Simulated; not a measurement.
# Single-point calculation of Sc₄Al₈Ge

System: Sc₄Al₈Ge (slab, 13 atoms in the cell).
Method: DFT PBE, scalar-relativistic, plane waves, PAW, no spin polarisation.

The structure derives from a Materials Project entry. It belongs to a series of runs on one base structure; here: Ge lifted by -0.30 A from its best place. Figures and captions count atoms from 1; the log counts them from 0 in places.

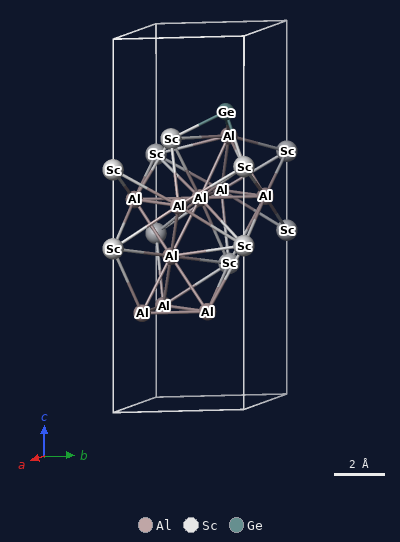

**Figure 1.** The structure (ball-and-stick view of the cell of the calculation, with the vacuum cut short, seen slightly off an axis). An atom can appear more than once, as a periodic image.

### Input file
```yaml
crystal:
  lattice:
    - [5.3645330338, 0.0, 0.0]
    - [-2.6822665169, 4.6458218867, 0.0]
    - [0.0, 0.0, 26.1176996806]
  atoms:
    - { symbol: Al, position: [0.8333333334, 0.1666666667, 0.3254497947] }
    - { symbol: Al, position: [0.8333333333, 0.6666666667, 0.3254497947] }
    - { symbol: Al, position: [0.3333333334, 0.1666666667, 0.3254497947] }
    - { symbol: Sc, position: [0.3333333334, 0.6666666667, 0.3883399459] }
    - { symbol: Al, position: [0.6666666667, 0.3333333333, 0.4093033296] }
    - { symbol: Sc, position: [0.0, 0.0, 0.4302667133] }
    - { symbol: Al, position: [0.4990946121, 0.5009053879, 0.4947432433] }
    - { symbol: Al, position: [0.4990946121, -0.0018107758, 0.4947432433] }
    - { symbol: Al, position: [0.0018107758, 0.5009053879, 0.4947432433] }
    - { symbol: Sc, position: [0.0, 0.0, 0.5528655294] }
    - { symbol: Al, position: [0.3333333334, 0.6666666667, 0.5863871267] }
    - { symbol: Sc, position: [0.6666666667, 0.3333333333, 0.5911504916] }
    - { symbol: Ge, position: [0.9166666666, 0.8333333333, 0.6368727588] }
basis:
  ecutwfc: 420
kpoints:
  mp_grid: { grid: [6, 6, 1] }
hamiltonian:
  xc: pbe
scf:
  occupations: { method: gaussian, width: 0.1 }
output:
  forces: true
  stress: true
  eigenvalues: true
  write_density: true
  write_potential: true
  elf: true
  volumetric_format: npy
efield:
  axis: 3
  dipole_correction: true
  ramp_width: 0.04
```

Run on 2 threads of Intel Xeon @ 2.50GHz (Skylake/Cascade Lake), 192 GiB of memory available, shared host.

Command:
```bash
dft run input.yaml --threads 2 --pin off --max-ram 5120MiB --backend cpu --events-out ev --progress --plain --runs-dir out
```

### What the program printed
```
Engine: dft, x86_64-unknown-linux-gnu
Pseudopotentials: kind: paw
Pseudopotential: Al, paw, valence charge 3, recommended cutoff 420 eV (normal), Al.paw
Pseudopotential: Sc, paw, valence charge 11, recommended cutoff 420 eV (normal), Sc.paw
Pseudopotential: Ge, paw, valence charge 14, recommended cutoff 420 eV (normal), Ge.paw
Functional definition: PBE
  parameter kappa = 0.804
  parameter beta = 0.06672455060314922
  exchange = pbe_x(kappa = kappa, mu = beta*pi^2/3)
  correlation = pbe_c(beta = beta)
Crystal: 13 atoms, lattice volume = 650.923 Å³
Basis set: ecut = 420 eV, 12681 PW (Γ), exchange–correlation on 72×72×360 points (8 copies of the dense FFT grid, shifted against one another)
Bands: 54, of which v1, the nominal top of the filled ones, is band 41 counted from 1 (40 counted from 0)
Symmetry: 2 space group operations
Space group: Cm (ITA 8), of the structure as read, at distance tolerance 8.7e-5 Å
k-points: 13 of 36 (time reversal used)
Non-local potential: Al, projectors of the file, l = 0: 2, l = 1: 2, l = 2: 1
Non-local potential: Sc, projectors of the file, l = 0: 3, l = 1: 2, l = 2: 3, l = 3: 1
Non-local potential: Ge, projectors of the file, l = 0: 2, l = 1: 2, l = 2: 3, l = 3: 1
PAW form: soft (Blöchl's): semilocal exchange-correlation on the pseudo side does not see the compensation charge
PAW one-centre angular grid: Al, 110 points (default); XC on 64 Gauss nodes
PAW one-centre angular grid: Sc, 590 points (default); XC on 64 Gauss nodes
PAW one-centre angular grid: Ge, 590 points (default); XC on 64 Gauss nodes
Initial density: superposition of atomic densities (neutral atoms: chi_scale 0, normalization atom), corrected by the library's trained network
Initial wavefunctions: pseudopotential atomic-orbital guess
Functional: x = pbe(κ = 0.804, μ = 0.2195149727645171), c = pbe(β = 0.06672455060314922)
SCF iter   1: F=—  HF=-17139.695380 eV  |F-HF|=—  |Δ(HF+E_count)|=         —  Δρ=3.04e-3  dr2=4.76e-1  ethr=1.77e-3  p=-0.021 e·Å  D=-5.83e-3 V/Å  ΔV_dip=0.15 eV  dr2_dipole=2.20e-2  V_vac-E_F(+/−)=4.76/4.61 eV  ⟨swp⟩=8.5  Hψ=3553  notcnv=0
efield: sawtooth ramp at fractional position 0.9612 (placed from the atoms, in the widest stretch of the axis that holds none; the zero of the levels goes with the place), width 0.0400; the density the first Hamiltonian is built on has a dipole p = -0.021 e·Å; the dipole correction subtracts the counter field D = -5.83e-3 V/Å, which shifts the + side's vacuum level by +0.15 eV against the − side's; the planar-averaged density in the ramp window peaks in size at 4.5e-6 e/Å³
preconditioner: auto → LDOS  [metal: Δε(μ)=0.031 eV  Ē_g=4.740 eV  σ=0.100 eV  W_gap=0.17  n_scr=82 (ndim 8)  ℏωp=9.2 eV  f_vac=0.545  D(μ)=9.64/eV (n_scr^D=54)  β→1.0]
SCF iter   2: F=—  HF=-17139.656377 eV  |F-HF|=—  |Δ(HF+E_count)|=   3.90e-2  Δρ=1.07e-3  dr2=1.34e-2  ethr=5.80e-4  p=-0.080 e·Å  D=-2.22e-2 V/Å  ΔV_dip=0.58 eV  dr2_dipole=2.04e-3  V_vac-E_F(+/−)=4.82/4.24 eV  ⟨swp⟩=2.1  Hψ=949  notcnv=0  defer=53
SCF iter   3: F=—  HF=-17139.657691 eV  |F-HF|=—  |Δ(HF+E_count)|=   1.31e-3  Δρ=4.10e-4  dr2=3.93e-3  ethr=1.64e-5  p=-0.074 e·Å  D=-2.05e-2 V/Å  ΔV_dip=0.54 eV  dr2_dipole=6.58e-5  V_vac-E_F(+/−)=4.81/4.27 eV  ⟨swp⟩=2.5  Hψ=1155  notcnv=0  defer=53
SCF iter   4: F=—  HF=-17139.657491 eV  |F-HF|=—  |Δ(HF+E_count)|=   2.00e-4  Δρ=1.50e-4  dr2=4.93e-4  ethr=4.79e-6  p=-0.076 e·Å  D=-2.12e-2 V/Å  ΔV_dip=0.55 eV  dr2_dipole=7.74e-7  V_vac-E_F(+/−)=4.82/4.26 eV  ⟨swp⟩=2.1  Hψ=1115  notcnv=0  defer=53
SCF iter   5: F=—  HF=-17139.657475 eV  |F-HF|=—  |Δ(HF+E_count)|=   1.55e-5  Δρ=5.59e-5  dr2=5.32e-5  ethr=6.02e-7  p=-0.077 e·Å  D=-2.13e-2 V/Å  ΔV_dip=0.56 eV  dr2_dipole=1.84e-6  V_vac-E_F(+/−)=4.81/4.26 eV  ⟨swp⟩=2.2  Hψ=1098  notcnv=0  defer=53
SCF iter   6: F=—  HF=-17139.657211 eV  |F-HF|=—  |Δ(HF+E_count)|=   2.64e-4  Δρ=2.04e-5  dr2=8.94e-6  ethr=6.49e-8  p=-0.077 e·Å  D=-2.14e-2 V/Å  ΔV_dip=0.56 eV  dr2_dipole=2.40e-7  V_vac-E_F(+/−)=4.82/4.26 eV  ⟨swp⟩=2.1  Hψ=1048  notcnv=0  defer=51
SCF iter   7: F=—  HF=-17139.657211 eV  |F-HF|=—  |Δ(HF+E_count)|=   5.00e-7  Δρ=6.86e-6  dr2=7.52e-7  ethr=1.09e-8  p=-0.077 e·Å  D=-2.14e-2 V/Å  ΔV_dip=0.56 eV  dr2_dipole=3.61e-8  V_vac-E_F(+/−)=4.82/4.26 eV  ⟨swp⟩=2.4  Hψ=1006  notcnv=0  defer=51
SCF iter   8: F=-17139.657212 eV  HF=-17139.657212 eV  |F-HF|=5.18e-8  |Δ(HF+E_count)|=   1.13e-7  Δρ=2.34e-6  dr2=5.70e-8  ethr=1.22e-10  p=-0.077 e·Å  D=-2.14e-2 V/Å  ΔV_dip=0.56 eV  dr2_dipole=2.14e-9  V_vac-E_F(+/−)=4.82/4.26 eV  ⟨swp⟩=26.5  Hψ=6342  notcnv=0
SCF 1 converged in 8 iterations: F = -17139.657212 eV  dr2 = 5.70e-8
  greatest PAW one-centre occupation: 0.998 electrons in one spin orbital (limit 2), on the Ge atom at site 12 (counted from 0), in its partial waves of l = 2
WARN: The input density's exchange-correlation potential varies sharply where the density is thin. Do not read a vacuum level from v_tot or v_xc, or from such a field of the output density. On a cell that repeats whose density bears no net charge and no dipole along the vacuum's axis use v_es (v_loc + v_h of the components); under efield.dipole_correction with no amplitude use v_es + v_field, which holds any external_charges[].barrier, or the levels of the report's work_function block, which leave it out; under a non-zero efield.amplitude the vacuum is tilted and has no level; on a cell that repeats and bears such a dipole with no correction it is tilted too, and efield.dipole_correction with no amplitude gives each side of its ramp a level where efield: is served; in a cell that repeats whose density bears a net charge (total_charge, or a fill off its count) it is curved and has none; of a slab under crystal.periodic whose density bears no net charge use v_es, which has a level on each side, short of where the two are joined; of another it falls or rises all the way out and has none; of a slab beside external_charges read slab_vacuum_level instead, which it has where they leave it neutral. The grid or the basis barely resolves most such structure, and the values can differ between equally converged runs; as a rule a tighter scf.convergence.dr2_threshold does not remove it. Where the density itself ripples (under the LDA too) a higher basis.ecutwfc lessens it. The files hold the spikes' plane waves up to the density's cutoff. Files: v_tot and the like, and their columns of v_z.tsv (output.write_potential); v_xc and the like, and their columns of v_comp_z.tsv (output.write_potential_components); where files of the output density stand in their place, no point of their own thin density is over the threshold below, and this is of outcome.potential() and, of a run that writes arrays (npy), the arrays of these names. Measured: with its Gaussian average of σ = 0.25 Å subtracted twice, the exchange-correlation potential is over 0.1 eV at 114 of the grid points where the equally averaged density (valence and model cores) is under 1e-3 e/Å³, and 0.154 eV at the most among them, at an averaged density of 7.7e-7 e/Å³. See output.write_potential in the manual, Limitations
SCF converged after 8 iterations
Free energy (F): -17139.657212 eV
Harris-Foulkes:  -17139.657212 eV  (|F-HF|=5.18e-8)
Internal energy: -17139.605539 eV  (E = F + TS)
E sigma→0 (E₀):  -17139.631375 eV
Entropy (-TS):   -0.051673 eV (-3.975 meV/atom)
Fermi energy:    0.464968 eV
Dipole field:    D = -0.021360 V/Å  (p = -0.076837 e·Å, saw-weighted, corrected)
Work function:   Φ+ = 4.8159 eV   Φ− = 4.2580 eV
Levels:          The Fermi level and band energies are counted from a zero that moves with the ramp; work functions are not
--- Per-component energies (eV) ---
  E_band       = -1398.025365
  E_kinetic    = 1334.480744
  E_local      = -49584.399139  (includes V_loc(G=0)·N_el)
  E_nonlocal   = 832.014614
  E_hartree    = 23815.482168
  E_xc         = -807.941994
  E_vxc        = -808.844083  (∫ρ·V_xc dr)
  E_paw        = -9579.225983  (= ΣΔE_a)
  E_vpaw       = -803.038139  (= ΣTr[D̂ρ^β])
  E_aug_tail   = 0.000356  (compensation charges beyond the density's cutoff)
  E_efield     = 0.000821  (sawtooth field / dipole correction)
  E_vefield    = 0.793070  (∫n·V_field dr)
  E_ewald      = 16849.982874
  E_smearing   = -0.051673  (= −TS)
  E_closure    = 0.000000  (closes the sum)
  Σ components = -17139.657212   (vs F -17139.657212, Δ=0.00e0)
--- Forces (eV/Å), atoms counted from 1 ---
  atom   1  Al     0.25004462    -0.14381814     0.10556325
  atom   2  Al     0.00000000     0.31292306     0.11273311
  atom   3  Al    -0.25004462    -0.14381814     0.10556325
  atom   4  Sc     0.00000000    -0.03537869    -0.52688398
  atom   5  Al     0.00000000    -0.00244337     0.13883229
  atom   6  Sc     0.00000000    -0.00953985     0.34881516
  atom   7  Al    -0.03951235    -0.07735231    -0.20124579
  atom   8  Al     0.00000000    -0.00636277    -0.09823459
  atom   9  Al     0.03951235    -0.07735231    -0.20124579
  atom  10  Sc     0.00000000     1.24690615    -3.03306499
  atom  11  Al     0.00000000     0.05804881    -0.21945760
  atom  12  Sc     0.00000000    -0.50171269     0.67834726
  atom  13  Ge     0.00000000    -0.62016624     2.79029896
  max |Σ_I F_I| component: 6.65e-5 eV/Å
--- Stress (GPa, compression-positive) ---
       -1.250565       0.000000       0.000000
        0.000000      -0.376403      -0.375458
        0.000000      -0.375458       1.494337
  P = ⅓ Tr σ = -0.0442 GPa (-0.442 kbar)
--- Band table (eV; the first three rows and the last of 13) ---
  k-point 0: bands = ["-49.1185", "-49.0617", "-49.0066", "-48.4349", "-27.8208", "-27.8015", "-27.7384", "-27.7110", "-27.7084", "-27.7015", "-27.6993", "-27.5816", "-27.5791", "-27.2173", "-27.1284", "-27.0821", "-23.2840", "-23.2834", "-23.2409", "-23.2164", "-23.2064", "-8.7627", "-7.9441", "-7.2520", "-5.1354", "-3.3824", "-2.9549", "-2.8473", "-2.8088", "-2.4189", "-2.1712", "-2.0145", "-1.5745", "-1.5589", "-1.2159", "-1.2025", "-0.7870", "-0.7498", "-0.6712", "-0.3053", "-0.2065", "-0.0540", "0.8269", "1.1622", "1.3911", "1.6507", "1.6766", "1.9692", "2.1258", "2.5504", "2.7558", "2.8285", "2.9424", "3.1066"]
  k-point 1: bands = ["-49.1185", "-49.0609", "-49.0074", "-48.4350", "-27.8215", "-27.8022", "-27.7427", "-27.7164", "-27.7138", "-27.6988", "-27.6867", "-27.5822", "-27.5789", "-27.2163", "-27.1277", "-27.0834", "-23.2840", "-23.2833", "-23.2409", "-23.2164", "-23.2064", "-8.5880", "-7.7955", "-7.1760", "-5.2386", "-4.0257", "-3.8750", "-3.0357", "-2.8380", "-2.3311", "-2.2688", "-1.7868", "-1.6218", "-1.4734", "-1.0681", "-0.9726", "-0.8871", "-0.5213", "-0.4441", "-0.1781", "0.0650", "0.1054", "0.6647", "1.1891", "1.5842", "1.7239", "1.7458", "1.8837", "2.0928", "2.5003", "2.7070", "2.7540", "2.8915", "2.9526"]
  k-point 2: bands = ["-49.1183", "-49.0593", "-49.0090", "-48.4352", "-27.8229", "-27.8037", "-27.7490", "-27.7226", "-27.7192", "-27.6975", "-27.6682", "-27.5894", "-27.5738", "-27.2144", "-27.1264", "-27.0862", "-23.2842", "-23.2833", "-23.2409", "-23.2164", "-23.2064", "-8.1007", "-7.4401", "-6.9780", "-5.8578", "-5.0894", "-4.1800", "-3.3021", "-3.1584", "-2.6135", "-2.5770", "-2.0938", "-1.7312", "-1.5417", "-1.0626", "-0.7761", "-0.4122", "-0.0445", "0.0489", "0.0932", "0.4174", "0.5539", "0.6946", "1.1757", "1.4339", "1.7340", "1.8709", "1.8832", "2.1183", "2.4080", "2.4556", "2.5434", "2.7149", "3.0302"]
  k-point 12: bands = ["-49.1182", "-49.0584", "-49.0098", "-48.4352", "-27.8222", "-27.8010", "-27.7466", "-27.7284", "-27.7225", "-27.7024", "-27.6604", "-27.5972", "-27.5676", "-27.2149", "-27.1299", "-27.0816", "-23.2840", "-23.2834", "-23.2410", "-23.2164", "-23.2064", "-7.6759", "-7.1468", "-6.8793", "-6.2594", "-5.5921", "-4.3646", "-4.0942", "-3.4803", "-3.2990", "-2.0321", "-1.6900", "-1.4967", "-1.1607", "-0.9287", "-0.6887", "-0.3578", "-0.1602", "0.1268", "0.3852", "0.4881", "0.5962", "0.9592", "1.1691", "1.3271", "1.5898", "1.7835", "2.0335", "2.1309", "2.2868", "2.3666", "2.5078", "2.8049", "2.9706"]
```

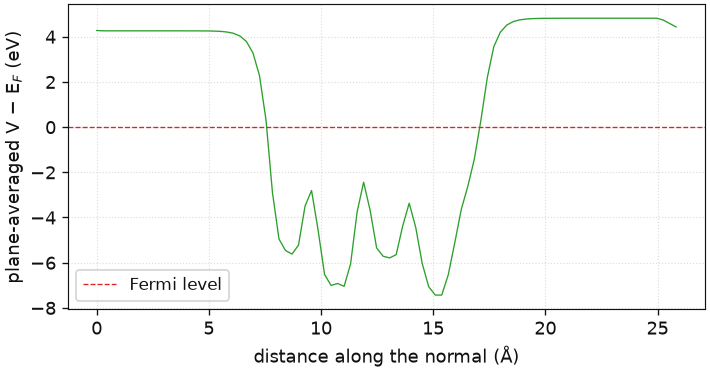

**Figure 2.** Plane average of the electrostatic potential energy of an electron across the cell, from the Fermi level. The vacuum level lies 4.82 eV above the Fermi level on the upper side and 4.26 eV on the lower.

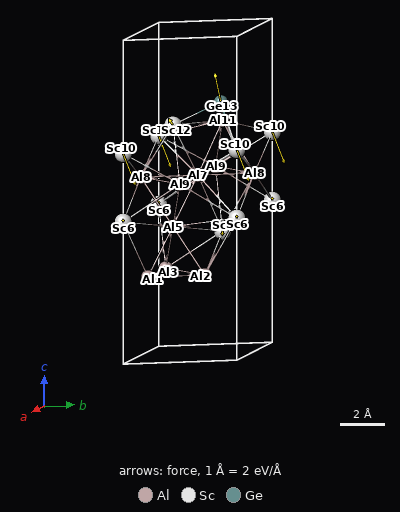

**Figure 3.** Forces on the atoms as yellow arrows (ball-and-stick view of the cell of the calculation, with the vacuum cut short, seen slightly off an axis; atoms are numbered from 1 in the order of the input); the smallest are left out. The largest act on Sc10 (3.28 eV/Å); Ge13 (2.86 eV/Å). The geometry is not a stationary point of this energy.

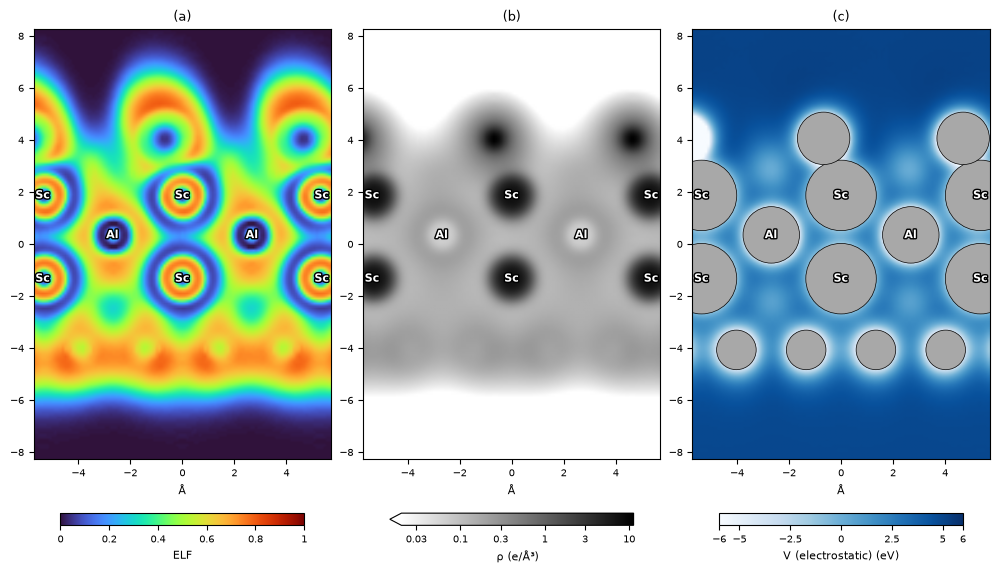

**Figure 4.** (a) ELF; (b) valence pseudo-density; (c) electrostatic potential (local pseudopotential plus Hartree) felt by an electron on the (11̄0) plane of the calculation cell, a cut from vacuum to vacuum. Grey discs, where drawn, cover atomic cores. Atoms in the plane: Sc and Al. The density dies away to nearly zero in the vacuum. The strong features right at Sc lie inside the PAW spheres (semicore, d or f shells) and say nothing about bonding. The plotted fields are those of the smooth pseudo-waves, so they aren't physical inside the PAW spheres.

### Key numbers

- outcome: converged
- electrons treated: 82
- free energy: −17139.6572 eV
- work function, top face: 4.82 eV
- work function, bottom face: 4.26 eV
- Fermi energy: 0.465 eV
- gap on the k-point mesh: none (metallic)
- work function (upper face): 4.82 eV
- largest force (length of the vector): 3.279 eV/Å
- wall time: 40 s (CPU time 77 s)
- peak memory: 1 GiB

The program warns: the exchange-correlation potential is rough where the density is thin.
